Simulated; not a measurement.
**TiO2: density, localisation and related maps**

Input file:

```
crystal:
  lattice:
    - [4.5302327528, 0.0, 0.0]
    - [0.0, 5.4958847246, 0.0]
    - [0.0, 0.0, 4.8783083372]
  atoms:
    - { symbol: Ti, position: [0.5, 0.6756963506, 0.75] }
    - { symbol: Ti, position: [0.0, 0.8243036494, 0.25] }
    - { symbol: Ti, position: [0.5, 0.3243036494, 0.25] }
    - { symbol: Ti, position: [0.0, 0.1756963506, 0.75] }
    - { symbol: O, position: [0.7288992873, 0.618227847, 0.0808569857] }
    - { symbol: O, position: [0.2288992873, 0.881772153, 0.9191430143] }
    - { symbol: O, position: [0.7711007127, 0.881772153, 0.5808569857] }
    - { symbol: O, position: [0.2711007127, 0.618227847, 0.4191430143] }
    - { symbol: O, position: [0.7288992873, 0.381772153, 0.5808569857] }
    - { symbol: O, position: [0.2288992873, 0.118227847, 0.4191430143] }
    - { symbol: O, position: [0.7711007127, 0.118227847, 0.0808569857] }
    - { symbol: O, position: [0.2711007127, 0.381772153, 0.9191430143] }
basis:
  ecutwfc: 500
kpoints:
  mp_grid: { grid: [6, 4, 6] }
hamiltonian:
  xc: r2scan
scf:
  occupations: { method: gaussian, width: 0.02 }
output:
  forces: true
  stress: true
  eigenvalues: true
  write_density: true
  write_potential: true
  elf: true
  volumetric_format: npy
relax:
  adjacent_minimum: "off"
  f_tol: 0.008
  max_steps: 50
  cell: { stress_tol: 0.08, p_target: 1.0 }
```

Command:

```sh
dft run input.yaml --threads 2 --pin off --max-ram 5120MiB --backend cpu --events-out ev --progress --plain --runs-dir out
```

Below, planes, directions and counts refer to the conventional cell (a = 4.54 Å, b = 5.50 Å, c = 4.89 Å, α = 90.00°, β = 90.00°, γ = 90.00°).

The fields are those of the run's last geometry, not of the input's.

Space group Pbcn; a cell that goes back to a database of computed crystals (as listed there, or changed since), not necessarily the ambient phase; computed without spin polarisation.

Level of theory: DFT r2SCAN, scalar-relativistic, plane waves, PAW.

In a PAW calculation such maps are meaningful between the atoms, not at the nuclei.

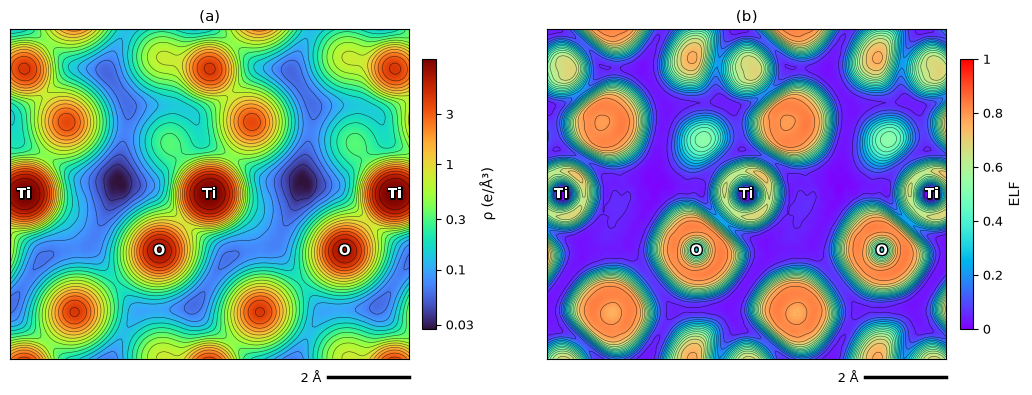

Figure 1. (a) valence electron density; (b) ELF on the (011) plane of the conventional cell.

Read the bonding off the picture.

- The plane passes through Ti and O nuclei.
- Atoms just off the plane (Ti, 0.5 Å away and O, 0.4 Å away) can leave unmarked features too.
- Ti–O (1.87 Å): ρ is about 0.89 e/Å³ halfway; the ELF peaks at about 0.80 in the valence shell of O, 0.6 Å from its nucleus, and is about 0.25 at the midpoint: no shared electron pair shows on this line.
- Between the atoms the lowest density in this plane is 0.03 e/Å³.
- The features right at Ti lie inside the PAW spheres, where the map follows smoothed inner orbitals and isn't to be read closely.

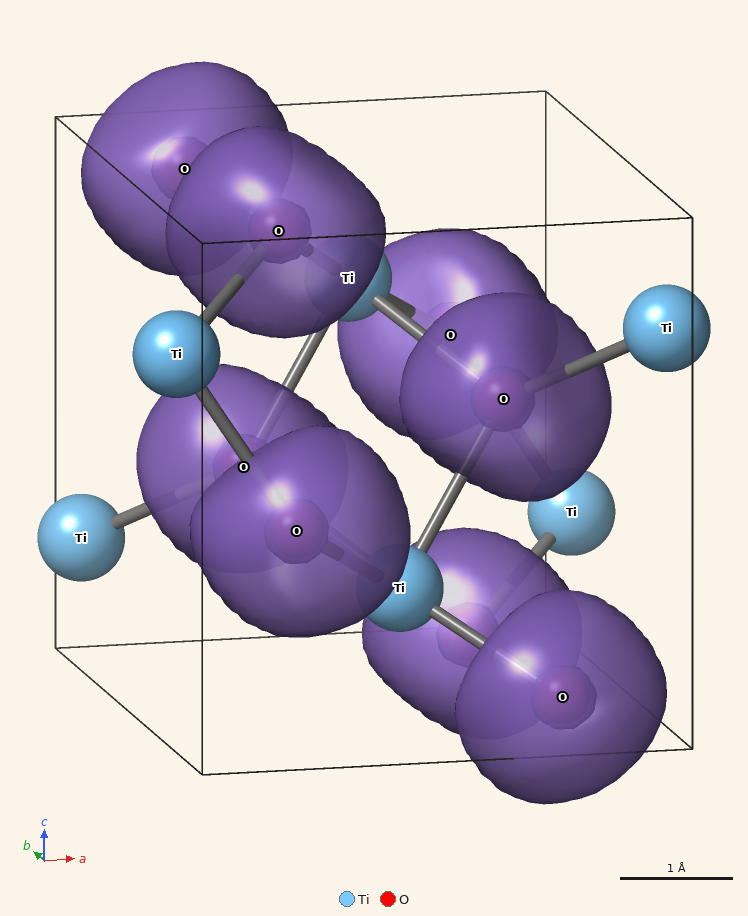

Figure 2. Isosurface of the ELF at 0.6 (purple), seen slightly off an axis. Core shells and regions of very low density are left out. Sticks mark near contacts.

Where are the electrons localised?

At this value the surface marks out eight regions wrapped around O (the valence shell of each), counted in one cell of 12 atoms. Regions shared between cells count once. Profiles from the grid: Ti–O (1.95 Å): the ELF peaks at about 0.85 in the valence shell of O, 0.6 Å from its nucleus, and is about 0.20 at the midpoint; no localised pair shows between them.

Does the calculation give a band gap?

It is gapped, with a Kohn–Sham gap of 3.1 eV on the k-point mesh, an upper bound to the gap of this method.

Time and hardware: the run behind this (12 atoms in its input) needed 45 s of wall time on 2 threads of AMD EPYC 9R45 (Zen 5), with a peak memory of 0.91 GiB. The host was shared, and the program was a development build.
